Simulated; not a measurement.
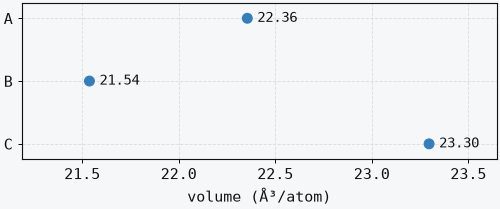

Plotted: volume by functional for CaS, space group Fm-3m (No. 225). The labels are replaced by letters. In alphabetical order the cases are: LDA; PBE; PBE+D3(BJ).

Starting cell:
```cif
data_structure
_symmetry_space_group_name_H-M 'P 1'
_symmetry_Int_Tables_number 1
_cell_length_a 4.0206
_cell_length_b 4.0206
_cell_length_c 4.0206
_cell_angle_alpha 60.000
_cell_angle_beta 60.000
_cell_angle_gamma 60.000
_cell_volume 45.96
loop_
_atom_site_label
_atom_site_type_symbol
_atom_site_fract_x
_atom_site_fract_y
_atom_site_fract_z
_atom_site_occupancy
Ca1 Ca 0.00000 0.00000 0.00000 1
S1 S 0.50000 0.50000 0.50000 1
```

Calculation: volume and cell lengths of one structure relaxed by several density functionals; plane waves with PAW datasets, Γ-centred k mesh. All runs: no spin polarisation.

occupations Gaussian; smearing width 0.02 eV.

The space group named is that of the starting cell.

> Which letter stands for which functional?

A: PBE+D3(BJ) (22.4 Å³/atom); B: LDA (21.5 Å³/atom); C: PBE (23.3 Å³/atom).

Wall times with 2 atoms in the input, where recorded: PBE cell relaxation, 3.8 s; LDA cell relaxation, 4.4 s; PBE+D3(BJ) cell relaxation, 4.5 s. They ran on one thread of Arm Neoverse V2. This isn't a like-for-like benchmark. The hosts were shared, so the times are rough. The program was a development build.
